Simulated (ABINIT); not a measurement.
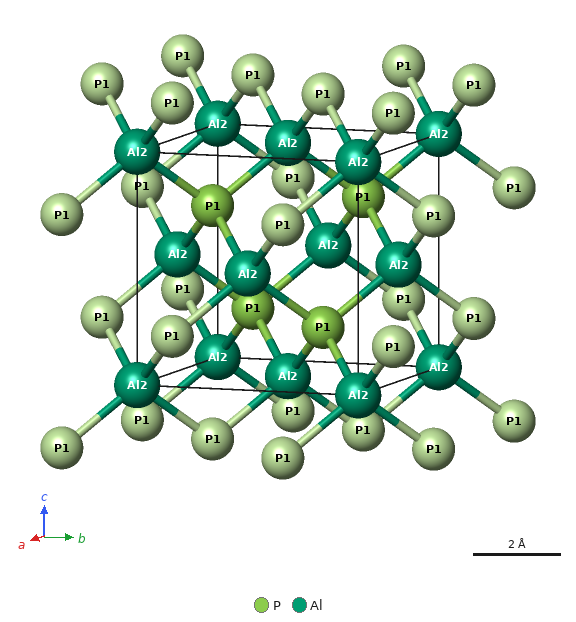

**Figure 1.** The input geometry (ball-and-stick view of the cell 4 times as large as that of the calculation, set on its symmetry axes, seen slightly off an axis; neighbours outside the cell are drawn fainter; atoms are numbered from 1 in the order of the input). An atom can appear more than once, as a periodic image.

# AlP: single-point calculation

System: AlP (F-43m, 2 atoms in the cell).
Method: Kohn-Sham DFT of a periodic cell, PBE, SPMS NC PBE v1.0, no spin polarisation (ABINIT 10.8.3).

The structure derives from an entry of the Crystallography Open Database.

**Log**
```
.Version 10.8.3 of ABINIT
 Symmetries : space group F-4 3 m (#216); Bravais cF (face-center cubic)
================================================================================
 Values of the parameters that define the memory need of the present run
     intxc =       0    ionmov =       0      iscf =       7    lmnmax =       6
     lnmax =       6     mgfft =      27  mpssoang =       3    mqgrid =    3001
     natom =       2  nloc_mem =       1    nspden =       1   nspinor =       1
    nsppol =       1      nsym =      24    n1xccc =    2501    ntypat =       2
    occopt =       1   xclevel =       2
       mpw =         693          nfft =       19683          nkpt =          16
================================================================================
================================================================================

--------------------------------------------------------------------------------
------------- Echo of variables that govern the present computation ------------
--------------------------------------------------------------------------------
 -outvars: echo values of preprocessed input variables --------
            acell      7.2838342003E+00  7.2838342003E+00  7.2838342003E+00 Bohr
              amu      3.09737620E+01  2.69815390E+01
           diemac      6.00000000E+00
             ecut      1.40000000E+01 Hartree
           enunit           2
              ixc          11
         kptrlatt        6    0    0      0    6    0      0    0    6
          kptrlen      4.37030052E+01
            natom           2
            nband           6
            ngfft          27      27      27
             nkpt          16
            nstep         100
             nsym          24
           ntypat           2
        prtebands           0
           prteig           0
           prtelf           1
           prtpot           1
         prtvclmb           1
           prtvha           1
           prtvol           2
            prtwf           0
            rprim      0.0000000000E+00  7.0710678120E-01  7.0710678120E-01
                       7.0710678120E-01  0.0000000000E+00  7.0710678120E-01
                       7.0710678120E-01  7.0710678120E-01  0.0000000000E+00
          spgroup         216
           tolvrs      1.00000000E-10
            typat      1  2
           xangst      4.0882500000E+00  4.0882500000E+00  4.0882500000E+00
                       0.0000000000E+00  0.0000000000E+00  0.0000000000E+00
            xcart      7.7256728343E+00  7.7256728343E+00  7.7256728343E+00
                       0.0000000000E+00  0.0000000000E+00  0.0000000000E+00
             xred      7.5000000000E-01  7.5000000000E-01  7.5000000000E-01
                       0.0000000000E+00  0.0000000000E+00  0.0000000000E+00
            znucl       15.00000   13.00000

================================================================================

 chkinp: Checking input parameters for consistency.

================================================================================
== DATASET  1 ==================================================================

--- !DatasetInfo
iteration_state: {dtset: 1, }
dimensions: {natom: 2, nkpt: 16, mband: 6, nsppol: 1, nspinor: 1, nspden: 1, mpw: 693, }
cutoff_energies: {ecut:  14.0, pawecutdg:  -1.0, }
electrons: {nelect:   8.00000000E+00, charge:   0.00000000E+00, occopt:   1.00000000E+00, tsmear:   1.00000000E-02, }
meta: {optdriver: 0, ionmov: 0, optcell: 0, iscf: 7, paral_kgb: 0, }
...

 Exchange-correlation functional for the present dataset will be:
  GGA: Perdew-Burke-Ernzerhof functional - ixc=11
  J.P.Perdew, K.Burke, M.Ernzerhof, PRL 77, 3865 (1996)

 Real(R)+Recip(G) space primitive vectors, cartesian coordinates (Bohr,Bohr^-1):
 R(1)=  0.0000000  5.1504486  5.1504486  G(1)= -0.0970789  0.0970789  0.0970789
 R(2)=  5.1504486  0.0000000  5.1504486  G(2)=  0.0970789 -0.0970789  0.0970789
 R(3)=  5.1504486  5.1504486  0.0000000  G(3)=  0.0970789  0.0970789 -0.0970789
 Unit cell volume ucvol=  2.7325314E+02 bohr^3
 Angles (23,13,12)=  6.00000000E+01  6.00000000E+01  6.00000000E+01 degrees

 getcut: wavevector=  0.0000  0.0000  0.0000  ngfft=  27  27  27
         ecut(hartree)=     14.000   => boxcut(ratio)=   2.12239

--- Pseudopotential description ------------------------------------------------
- pspini: atom type   1  psp file is ./15_P_5_1.8_1.9_pbe_n_v1.0.psp8
    8   11    2    4       600   0.00000      pspcod,pspxc,lmax,lloc,mmax,r2well
    5.99000000000000    5.00000000000000    0.00000000000000   rchrg,fchrg,qchrg
     nproj     2     2     2
     extension_switch     1

- pspini: atom type   2  psp file is ./13_Al_3_1.9_1.9_pbe_n_v1.0.psp8
    8   11    2    4       600   0.00000      pspcod,pspxc,lmax,lloc,mmax,r2well
    5.99000000000000    5.00000000000000    0.00000000000000   rchrg,fchrg,qchrg
     nproj     2     2     2
     extension_switch     1

   1.54313694E+02                                ecore*ucvol(ha*bohr**3)
--------------------------------------------------------------------------------

================================================================================

--- !BeginCycle
iteration_state: {dtset: 1, }
solver: {iscf: 7, nstep: 100, nline: 4, wfoptalg: 0, }
tolerances: {tolvrs: 1.00E-10, }
...

     iter   Etot(hartree)      deltaE(h)  residm     vres2
 ETOT  1  -9.2655332615321    -9.266E+00 2.128E-02 2.482E+01
 ETOT  2  -9.2786829232066    -1.315E-02 2.126E-03 3.133E+00
 ETOT  3  -9.2800872626331    -1.404E-03 5.277E-04 5.750E-03
 ETOT  4  -9.2800888177569    -1.555E-06 1.827E-04 4.673E-04
 ETOT  5  -9.2800888997720    -8.202E-08 1.055E-04 1.499E-05
 ETOT  6  -9.2800889016779    -1.906E-09 3.061E-05 3.862E-08
 ETOT  7  -9.2800889016844    -6.507E-12 3.600E-05 5.134E-10
 ETOT  8  -9.2800889016844    -3.197E-14 7.028E-06 1.094E-11

 At SCF step    8       vres2   =  1.09E-11 < tolvrs=  1.00E-10 =>converged.

 Compute ELF
--------------------------------------------------------------------------------

 Compute kinetic energy density

 Compute gradient of the electron density
 Electron Localization Function (ELF) [min:0;max:1]
)     Maximum=    9.4012E-01  at reduced coord.    0.8519    0.8519    0.8889
)     Minimum=    9.5750E-08  at reduced coord.    0.0000    0.0000    0.0000
   Integrated=    1.1296E+02

--------------------------------------------------------------------------------
 End of ELF section

 Cartesian components of stress tensor (hartree/bohr^3)
  sigma(1 1)= -8.35651533E-05  sigma(3 2)=  0.00000000E+00
  sigma(2 2)= -8.35651533E-05  sigma(3 1)=  0.00000000E+00
  sigma(3 3)= -8.35651533E-05  sigma(2 1)=  0.00000000E+00

--- !ResultsGS
iteration_state: {dtset: 1, }
comment   : Summary of ground state results
lattice_vectors:
- [  0.0000000,   5.1504486,   5.1504486, ]
- [  5.1504486,   0.0000000,   5.1504486, ]
- [  5.1504486,   5.1504486,   0.0000000, ]
lattice_lengths: [   7.28383,    7.28383,    7.28383, ]
lattice_angles: [ 60.000,  60.000,  60.000, ] # degrees, (23, 13, 12)
lattice_volume:   2.7325314E+02
convergence: {deltae: -3.197E-14, res2:  1.094E-11, residm:  7.028E-06, diffor: null, }
etotal    :  -9.28008890E+00
entropy   :   0.00000000E+00
fermie    :   1.16332639E-01
cartesian_stress_tensor: # hartree/bohr^3
- [ -8.35651533E-05,   0.00000000E+00,   0.00000000E+00, ]
- [  0.00000000E+00,  -8.35651533E-05,   0.00000000E+00, ]
- [  0.00000000E+00,   0.00000000E+00,  -8.35651533E-05, ]
pressure_GPa:   2.4586E+00
xred      :
- [  7.5000E-01,   7.5000E-01,   7.5000E-01,  P]
- [  0.0000E+00,   0.0000E+00,   0.0000E+00, Al]
cartesian_forces: # hartree/bohr
- [  6.53497747E-30,   6.53497747E-30,  -1.96049324E-29, ]
- [ -6.53497747E-30,  -6.53497747E-30,   1.96049324E-29, ]
force_length_stats: {min:   2.16740683E-29, max:   2.16740683E-29, mean:   2.16740683E-29, }
...

 Integrated electronic density in atomic spheres:
 ------------------------------------------------
 Atom  Sphere_radius  Integrated_density
    1        2.00000          2.84005215
    2        2.00000          0.88307395
================================================================================

 ----iterations are completed or convergence reached----

 Mean square residual over all n,k,spin=   13.195E-08; max=  70.278E-07
   0.0000  0.0000  0.0000    1  3.25554E-08 kpt; spin; max resid(k); each band:
  2.77E-15 1.12E-15 6.26E-16 2.45E-16 3.26E-08 9.63E-16
   0.1667  0.0000  0.0000    1  5.83956E-09 kpt; spin; max resid(k); each band:
  1.93E-15 1.01E-15 5.35E-16 5.36E-16 5.91E-10 5.84E-09
   0.3333  0.0000  0.0000    1  4.41330E-13 kpt; spin; max resid(k); each band:
  1.87E-15 8.40E-16 4.21E-16 3.67E-16 4.41E-13 8.26E-14
   0.5000  0.0000  0.0000    1  6.31612E-14 kpt; spin; max resid(k); each band:
  1.74E-15 2.19E-16 3.01E-16 3.54E-16 6.32E-14 5.17E-15
   0.1667  0.1667  0.0000    1  2.57631E-08 kpt; spin; max resid(k); each band:
  2.22E-15 1.09E-15 2.50E-16 2.75E-16 6.96E-13 2.58E-08
   0.3333  0.1667  0.0000    1  1.68565E-07 kpt; spin; max resid(k); each band:
  1.53E-15 9.72E-16 9.35E-16 1.96E-16 2.89E-13 1.69E-07
   0.5000  0.1667  0.0000    1  2.55053E-08 kpt; spin; max resid(k); each band:
  1.60E-15 3.64E-16 8.05E-16 2.23E-16 1.01E-13 2.55E-08
  -0.3333  0.1667  0.0000    1  4.93646E-06 kpt; spin; max resid(k); each band:
  1.71E-15 8.27E-16 9.29E-16 3.01E-16 1.62E-11 4.94E-06
  -0.1667  0.1667  0.0000    1  7.02784E-06 kpt; spin; max resid(k); each band:
  2.01E-15 1.25E-15 9.55E-16 2.50E-16 6.02E-08 7.03E-06
   0.3333  0.3333  0.0000    1  1.47094E-15 kpt; spin; max resid(k); each band:
  1.17E-15 8.78E-16 1.75E-16 1.50E-16 8.88E-16 1.47E-15
   0.5000  0.3333  0.0000    1  4.86060E-15 kpt; spin; max resid(k); each band:
  8.42E-16 5.05E-16 3.29E-16 9.34E-17 1.53E-15 4.86E-15
  -0.3333  0.3333  0.0000    1  6.50108E-08 kpt; spin; max resid(k); each band:
  7.83E-16 6.11E-16 6.12E-16 4.68E-17 1.17E-14 6.50E-08
   0.5000  0.5000  0.0000    1  6.95899E-16 kpt; spin; max resid(k); each band:
  5.90E-16 1.22E-16 4.52E-17 4.06E-17 6.96E-16 2.01E-16
   0.5000  0.3333  0.1667    1  3.19012E-07 kpt; spin; max resid(k); each band:
  9.05E-16 1.05E-15 4.58E-16 6.78E-16 1.09E-10 3.19E-07
  -0.3333  0.3333  0.1667    1  1.41082E-10 kpt; spin; max resid(k); each band:
  1.04E-15 3.32E-16 6.15E-16 8.15E-16 4.44E-12 1.41E-10
  -0.3333  0.5000  0.1667    1  1.49298E-14 kpt; spin; max resid(k); each band:
  3.99E-16 2.66E-16 2.58E-16 3.37E-16 2.60E-15 1.49E-14
 reduced coordinates (array xred) for    2 atoms
       0.750000000000      0.750000000000      0.750000000000
       0.000000000000      0.000000000000      0.000000000000
 rms dE/dt=  9.5199E-29; max dE/dt=  1.3463E-28; dE/dt below (all hartree)
    1       0.000000000000      0.000000000000     -0.000000000000
    2       0.000000000000      0.000000000000      0.000000000000

 cartesian coordinates (angstrom) at end:
    1      4.08825000002700     4.08825000002700     4.08825000002700
    2      0.00000000000000     0.00000000000000     0.00000000000000

 cartesian forces (hartree/bohr) at end:
    1      0.00000000000000     0.00000000000000    -0.00000000000000
    2     -0.00000000000000    -0.00000000000000     0.00000000000000
 frms,max,avg= 1.2513529E-29 1.9604932E-29   0.000E+00  0.000E+00  0.000E+00 h/b

 cartesian forces (eV/Angstrom) at end:
    1      0.00000000000000     0.00000000000000    -0.00000000000000
    2     -0.00000000000000    -0.00000000000000     0.00000000000000
 frms,max,avg= 6.4347154E-28 1.0081262E-27   0.000E+00  0.000E+00  0.000E+00 e/A
 length scales=  7.283834200338  7.283834200338  7.283834200338 bohr
              =  3.854439064200  3.854439064200  3.854439064200 angstroms
 Fermi (or HOMO) energy (hartree) =   0.11633   Average Vxc (hartree)=  -0.33370
 Eigenvalues (hartree) for nkpt=  16  k points:
 kpt#   1, nband=  6, wtk=  0.00463, kpt=  0.0000  0.0000  0.0000 (reduced coord)
  -0.30769    0.11633    0.11633    0.11633    0.23872    0.28437
 kpt#   2, nband=  6, wtk=  0.03704, kpt=  0.1667  0.0000  0.0000 (reduced coord)
  -0.29648    0.04735    0.10740    0.10740    0.25034    0.30044
 kpt#   3, nband=  6, wtk=  0.03704, kpt=  0.3333  0.0000  0.0000 (reduced coord)
  -0.26730   -0.04370    0.09367    0.09367    0.22913    0.30213
 kpt#   4, nband=  6, wtk=  0.01852, kpt=  0.5000  0.0000  0.0000 (reduced coord)
  -0.24557   -0.08778    0.08814    0.08814    0.22033    0.29360
 kpt#   5, nband=  6, wtk=  0.02778, kpt=  0.1667  0.1667  0.0000 (reduced coord)
  -0.29271    0.05394    0.08876    0.08876    0.24867    0.28941
 kpt#   6, nband=  6, wtk=  0.11111, kpt=  0.3333  0.1667  0.0000 (reduced coord)
  -0.26905   -0.01653    0.06706    0.07294    0.24159    0.29913
 kpt#   7, nband=  6, wtk=  0.11111, kpt=  0.5000  0.1667  0.0000 (reduced coord)
  -0.24114   -0.07463    0.04249    0.07203    0.23858    0.30381
 kpt#   8, nband=  6, wtk=  0.11111, kpt= -0.3333  0.1667  0.0000 (reduced coord)
  -0.24900   -0.05997    0.03412    0.08595    0.25425    0.30519
 kpt#   9, nband=  6, wtk=  0.05556, kpt= -0.1667  0.1667  0.0000 (reduced coord)
  -0.27898    0.00401    0.05628    0.10503    0.27666    0.30237
 kpt#  10, nband=  6, wtk=  0.02778, kpt=  0.3333  0.3333  0.0000 (reduced coord)
  -0.25288   -0.03164    0.05242    0.05242    0.19777    0.23367
 kpt#  11, nband=  6, wtk=  0.11111, kpt=  0.5000  0.3333  0.0000 (reduced coord)
  -0.22933   -0.06483    0.01435    0.04814    0.19992    0.26006
 kpt#  12, nband=  6, wtk=  0.05556, kpt= -0.3333  0.3333  0.0000 (reduced coord)
  -0.22715   -0.06414   -0.01412    0.06207    0.22035    0.35217
 kpt#  13, nband=  6, wtk=  0.01389, kpt=  0.5000  0.5000  0.0000 (reduced coord)
  -0.22105   -0.07943    0.03857    0.03857    0.17391    0.20722
 kpt#  14, nband=  6, wtk=  0.11111, kpt=  0.5000  0.3333  0.1667 (reduced coord)
  -0.24418   -0.04669    0.01748    0.05754    0.25819    0.29459
 kpt#  15, nband=  6, wtk=  0.11111, kpt= -0.3333  0.3333  0.1667 (reduced coord)
  -0.22713   -0.06770    0.00073    0.04304    0.26534    0.29964
 kpt#  16, nband=  6, wtk=  0.05556, kpt= -0.3333  0.5000  0.1667 (reduced coord)
  -0.21967   -0.06952    0.00879    0.01769    0.23820    0.27534
 Fermi (or HOMO) energy (eV) =   3.16557   Average Vxc (eV)=  -9.08046
 Eigenvalues (   eV  ) for nkpt=  16  k points:
 kpt#   1, nband=  6, wtk=  0.00463, kpt=  0.0000  0.0000  0.0000 (reduced coord)
  -8.37255    3.16557    3.16557    3.16557    6.49598    7.73811
 kpt#   2, nband=  6, wtk=  0.03704, kpt=  0.1667  0.0000  0.0000 (reduced coord)
  -8.06757    1.28856    2.92239    2.92239    6.81208    8.17532
 kpt#   3, nband=  6, wtk=  0.03704, kpt=  0.3333  0.0000  0.0000 (reduced coord)
  -7.27369   -1.18915    2.54900    2.54900    6.23490    8.22149
 kpt#   4, nband=  6, wtk=  0.01852, kpt=  0.5000  0.0000  0.0000 (reduced coord)
  -6.68226   -2.38867    2.39849    2.39849    5.99559    7.98919
 kpt#   5, nband=  6, wtk=  0.02778, kpt=  0.1667  0.1667  0.0000 (reduced coord)
  -7.96499    1.46778    2.41518    2.41518    6.76661    7.87522
 kpt#   6, nband=  6, wtk=  0.11111, kpt=  0.3333  0.1667  0.0000 (reduced coord)
  -7.32127   -0.44979    1.82482    1.98489    6.57395    8.13964
 kpt#   7, nband=  6, wtk=  0.11111, kpt=  0.5000  0.1667  0.0000 (reduced coord)
  -6.56175   -2.03084    1.15633    1.95993    6.49208    8.26722
 kpt#   8, nband=  6, wtk=  0.11111, kpt= -0.3333  0.1667  0.0000 (reduced coord)
  -6.77554   -1.63179    0.92851    2.33882    6.91839    8.30459
 kpt#   9, nband=  6, wtk=  0.05556, kpt= -0.1667  0.1667  0.0000 (reduced coord)
  -7.59131    0.10922    1.53146    2.85796    7.52841    8.22798
 kpt#  10, nband=  6, wtk=  0.02778, kpt=  0.3333  0.3333  0.0000 (reduced coord)
  -6.88124   -0.86106    1.42643    1.42643    5.38152    6.35842
 kpt#  11, nband=  6, wtk=  0.11111, kpt=  0.5000  0.3333  0.0000 (reduced coord)
  -6.24030   -1.76408    0.39059    1.30999    5.43997    7.07671
 kpt#  12, nband=  6, wtk=  0.05556, kpt= -0.3333  0.3333  0.0000 (reduced coord)
  -6.18116   -1.74540   -0.38431    1.68895    5.99610    9.58301
 kpt#  13, nband=  6, wtk=  0.01389, kpt=  0.5000  0.5000  0.0000 (reduced coord)
  -6.01511   -2.16141    1.04950    1.04950    4.73234    5.63878
 kpt#  14, nband=  6, wtk=  0.11111, kpt=  0.5000  0.3333  0.1667 (reduced coord)
  -6.64461   -1.27056    0.47579    1.56576    7.02575    8.01615
 kpt#  15, nband=  6, wtk=  0.11111, kpt= -0.3333  0.3333  0.1667 (reduced coord)
  -6.18049   -1.84209    0.01994    1.17129    7.22022    8.15357
 kpt#  16, nband=  6, wtk=  0.05556, kpt= -0.3333  0.5000  0.1667 (reduced coord)
  -5.97751   -1.89164    0.23915    0.48137    6.48181    7.49229
 Total charge density [el/Bohr^3]
)     Maximum=    1.2301E-01  at reduced coord.    0.8148    0.8148    0.8519
)Next maximum=    1.2301E-01  at reduced coord.    0.5185    0.8148    0.8519
)     Minimum=    4.1997E-04  at reduced coord.    0.0000    0.0000    0.0000
)Next minimum=    1.8477E-03  at reduced coord.    0.0370    0.0000    0.0000
   Integrated=    8.0000E+00

--- !EnergyTerms
iteration_state     : {dtset: 1, }
comment             : Components of total free energy in Hartree
kinetic             :  3.40607267218129E+00
hartree             :  9.20023523205827E-01
xc                  : -3.14651268566023E+00
Ewald energy        : -8.73435525359479E+00
psp_core            :  5.64727985657030E-01
local_psp           : -3.57749793476854E+00
non_local_psp       :  1.28745279129504E+00
total_energy        : -9.28008890168439E+00
total_energy_eV     : -2.52524083500776E+02
band_energy         : -3.79868080062939E-01
...

 Cartesian components of stress tensor (hartree/bohr^3)
  sigma(1 1)= -8.35651533E-05  sigma(3 2)=  0.00000000E+00
  sigma(2 2)= -8.35651533E-05  sigma(3 1)=  0.00000000E+00
  sigma(3 3)= -8.35651533E-05  sigma(2 1)=  0.00000000E+00

-Cartesian components of stress tensor (GPa)         [Pressure=  2.4586E+00 GPa]
- sigma(1 1)= -2.45857169E+00  sigma(3 2)=  0.00000000E+00
- sigma(2 2)= -2.45857169E+00  sigma(3 1)=  0.00000000E+00
- sigma(3 3)= -2.45857169E+00  sigma(2 1)=  0.00000000E+00

== END DATASET(S) ==============================================================
================================================================================

 -outvars: echo values of variables after computation  --------
            acell      7.2838342003E+00  7.2838342003E+00  7.2838342003E+00 Bohr
           etotal     -9.2800889017E+00
            fcart      6.5349774728E-30  6.5349774728E-30 -1.9604932418E-29
                      -6.5349774728E-30 -6.5349774728E-30  1.9604932418E-29
            rprim      0.0000000000E+00  7.0710678120E-01  7.0710678120E-01
                       7.0710678120E-01  0.0000000000E+00  7.0710678120E-01
                       7.0710678120E-01  7.0710678120E-01  0.0000000000E+00
           strten     -8.3565153262E-05 -8.3565153262E-05 -8.3565153262E-05
                       0.0000000000E+00  0.0000000000E+00  0.0000000000E+00
           xangst      4.0882500000E+00  4.0882500000E+00  4.0882500000E+00
                       0.0000000000E+00  0.0000000000E+00  0.0000000000E+00
             xred      7.5000000000E-01  7.5000000000E-01  7.5000000000E-01
                       0.0000000000E+00  0.0000000000E+00  0.0000000000E+00
 Calculation completed.
```

The run was set up as follows.

**The input**
```
pp_dirpath "./"
pseudos "15_P_5_1.8_1.9_pbe_n_v1.0.psp8, 13_Al_3_1.9_1.9_pbe_n_v1.0.psp8"

acell 3.8544390642 3.8544390642 3.8544390642 Angstrom
rprim
     0.0000000000     0.7071067812     0.7071067812
     0.7071067812     0.0000000000     0.7071067812
     0.7071067812     0.7071067812     0.0000000000
ntypat 2
znucl 15 13
natom 2
typat 1 2
xred
     0.7500000000     0.7500000000     0.7500000000
     0.0000000000     0.0000000000     0.0000000000

ecut 14.0

kptopt 1
ngkpt 6 6 6
nshiftk 1
shiftk 0.0 0.0 0.0

ixc 11

nband 6
occopt 1

nstep 100
tolvrs 1.0e-10
diemac 6.0

iomode 3
prtwf 0
prteig 0
prtebands 0
enunit 2
prtvol 2
prtden 1
prtvha 1
prtvclmb 1
prtpot 1
prtelf 1
```

Command:
```bash
mpirun --bind-to none -np 8 abinit run.abi > log 2>&1
```

**Key numbers**

| quantity | value |
| --- | --- |
| outcome | converged |
| space group (tolerance 0.01 Å) | F-43m (216) |
| electrons treated | 8 |
| free energy | −252.5241 eV |
| Fermi energy | 3.166 eV |
| gap on the k-point mesh | 1.57 eV |
| pressure | 2.46 GPa |
| largest force (length of the vector) | under 0.001 eV/Å |
| hardware | 8 threads of Arm Neoverse N1, 24 GiB of memory available, shared host |
| wall time | 1.6 s (CPU time 12 s) |
| peak memory | 0.48 GiB |
